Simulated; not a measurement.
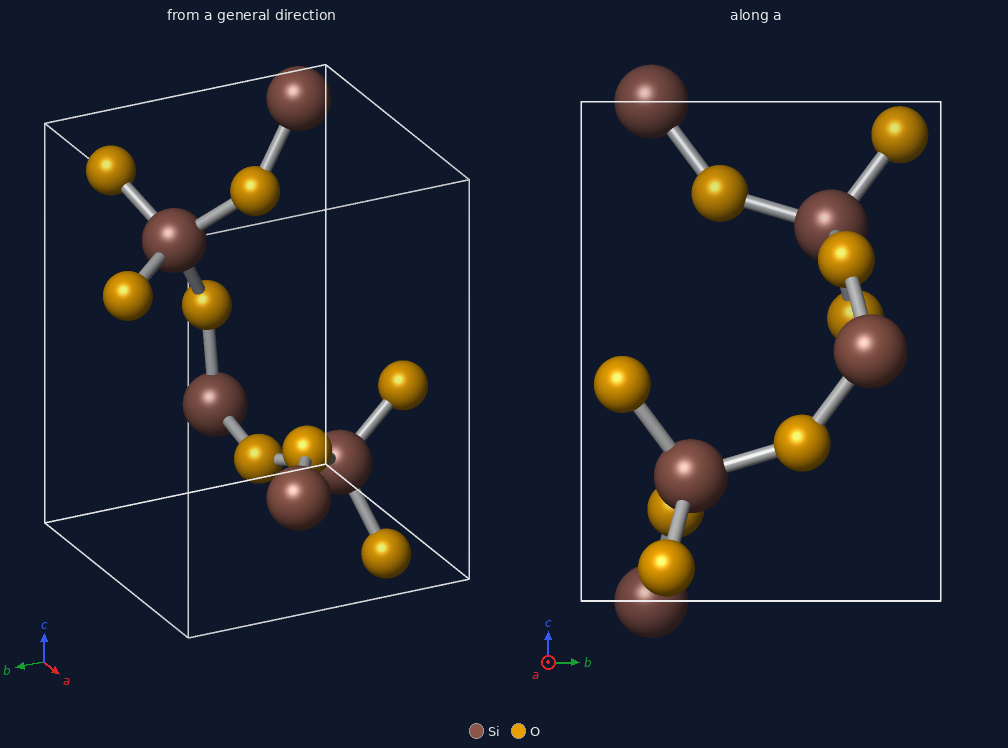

Structure drawing (ball-and-stick), viewed from a general direction and along the a axis. Atoms at the boundary of the conventional unit cell (the box) are drawn once for each face, edge or corner they touch.

**What is the formula unit?**

SiO$_{2}$. The cell holds 4 Si, 8 O, counting shared atoms by their share.

**What space-group symmetry does the structure have?**

P4_32_12 (No. 96), with Si on 4a and O on 8b.

**Give the coordination environment of O.**

Each O has two Si in a bent arrangement.

**What lies around Si?**

Four O in a tetrahedral arrangement.

Provenance: a structure as deposited in the Crystallography Open Database. Cell shown after relaxation with DFT LDA, scalar-relativistic, plane waves, PAW.

Timing: a run of the LDA cell relaxation behind this (12 atoms in its input) took 7.9 min (wall time) on 2 threads of AMD EPYC (Zen 3), with a peak memory of 0.49 GiB. The host was shared, so the time is rough. The program was a development build.
